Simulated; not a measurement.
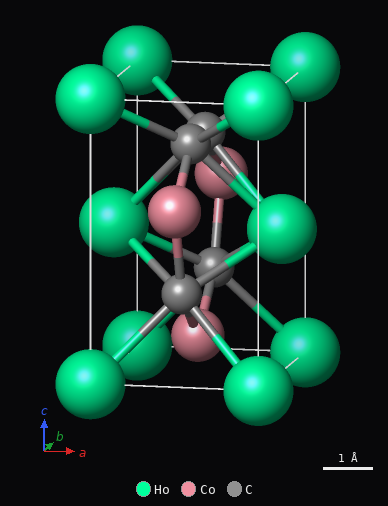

Ball-and-stick drawing of the structure, looking slightly off an axis. The conventional unit cell is outlined; an atom on or near a face, edge or corner is repeated at each equivalent position.

**Which compound is drawn?**

HoCoC$_{2}$. The cell holds 2 Ho, 2 Co, 4 C, counting shared atoms by their share.

**State the lattice type.**

Base-centred orthorhombic.

**What extended units do the bonds make?**

The bonds build a three-dimensional framework.

The structure was taken from a structure listed in the Materials Project. Earlier steps of the study may have refined or changed the cell and positions. It went into a calculation with the program.

Run time: the run behind this (4 atoms in its input) needed 5.1 min of wall time on 2 threads of Arm Neoverse V2, with a peak memory of 1.1 GiB. The host was shared, so the time is rough. The program was a development build.
